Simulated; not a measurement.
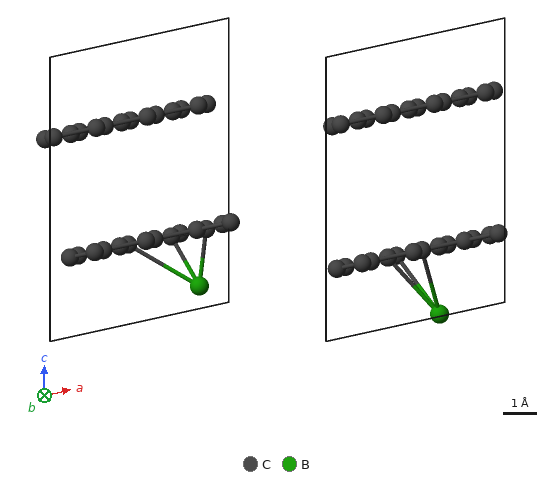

Two geometries of a defect cell of composition BC₂₈, drawn at one scale. One is the start of a relaxation, the other its converged end. The picture is a ball-and-stick view of the cell of the calculation, reduced to other axes, seen along the b axis. Lengths and directions refer to the drawn axes.

Theory: DFT PBE, scalar-relativistic, plane waves, PAW. Set-up: plane-wave cutoff 420 eV; k-point mesh 4 × 4 × 4; occupations gaussian; smearing width 0.1 eV; no spin polarisation; atoms relaxed in a fixed cell; force threshold 0.02 eV/Å; at most 60 steps.

### Which of the two is the end point?

The left one is the relaxed one. Case: B interstitial, charge +0, atoms relaxed. The largest move is that of the B atom, 1.53 Å roughly along [3 −1 1]. By element the largest moves are B 1.53 Å, C 0.63 Å. The lattice vectors keep their values. Among the contacts that change: B–C 2.200 → 3.487 Å, B–C 2.589 → 1.843 Å, B–C 2.531 → 1.815 Å, B–C 2.408 → 3.096 Å. New near contacts form, among them: B–C (2.59 → 1.84 Å). The energy falls by 0.660 eV per cell of the calculation in 23 geometry steps. Largest force component: 0.35 eV/Å at the start, 0.016 eV/Å at the end.

Limits of the set-up: the periodic images lie only 6.5 Å apart, so the values are limited by the cell's size.

Run time: the PBE relaxation behind this (29 atoms in its input) took 5.3 min of wall time on 4 threads of Intel Xeon 6975P-C (Granite Rapids), with a peak memory of 1.4 GiB. Launch command: `dft run input.yaml --threads 4 --pin off --max-ram 10240MiB --backend cpu --events-out ev --progress --plain --runs-dir out`. The host was shared with other jobs. The program was a development build.
